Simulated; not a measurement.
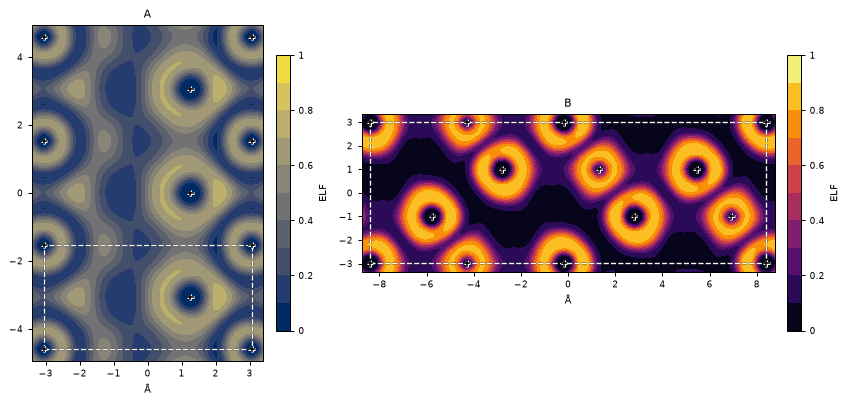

The electron localisation function of 2 systems, each on a plane through atoms (crosses mark nuclei in the plane).

All numbers below come from an electronic-structure code, Kohn-Sham DFT of a periodic cell, PBEsol, built-in PAW.

System 1: TiB, the (001) plane of the conventional cell. Space group Pnma; computed pressure about −6 GPa in this cell.

```
CELL_PARAMETERS angstrom
6.12000 0.00000 0.00000
0.00000 3.06000 0.00000
0.00000 0.00000 4.56000
ATOMIC_POSITIONS crystal
Ti 0.67700 0.25000 0.37700
Ti 0.32300 0.75000 0.62300
Ti 0.82300 0.75000 0.87700
Ti 0.17700 0.25000 0.12300
B 0.52900 0.25000 0.89700
B 0.47100 0.75000 0.10300
B 0.97100 0.75000 0.39700
B 0.02900 0.25000 0.60300
```

System 2: Ba₂N, the (110) plane of the conventional cell. Space group R-3m; computed pressure about 20 GPa in this cell.

```xyz
9
Lattice="3.4516 0.0000 0.0000 -1.7258 2.9892 0.0000 0.0000 0.0000 16.8209" Properties=species:S:1:pos:R:3 pbc="T T T"
Ba    1.7258    0.9964    1.4826
Ba    0.0000    1.9928    7.0895
Ba    0.0000    0.0000   12.6964
Ba    0.0000    0.0000    4.1245
Ba    1.7258    0.9964    9.7314
Ba    0.0000    1.9928   15.3383
N     0.0000    0.0000    0.0000
N     1.7258    0.9964    5.6069
N     0.0000    1.9928   11.2140
```

Match each panel to its system.

Answer. Panel A is system 1, TiB: the plane holds Ti and B. Ti–B (2.36 Å): the ELF peaks at about 0.65 in the valence shell of B, 0.8 Å from its nucleus, and is about 0.25 at the midpoint. Panel B is system 2, Ba₂N: the plane holds Ba and N. Ba–N (2.48 Å): the ELF peaks at about 0.80 in the valence shell of N, 0.7 Å from its nucleus, and drops to about 0.25 between the two atoms: no localised pair shows between them.

Wall time of the runs: PBEsol band structure (8 atoms), 2.5 s on 4 threads of Intel Xeon 6975P-C (Granite Rapids); PBEsol cell relaxation (3 atoms), 50 s on 2 threads of Intel Xeon Platinum 8375C (Ice Lake). Launch command of the longer: `dft run input.yaml --threads 2 --pin off --max-ram 5632MiB --backend cpu --events-out ev --progress --plain --runs-dir out`. The times give a sense of scale, and aren't a controlled comparison. The hosts were shared, and the program was a development build.
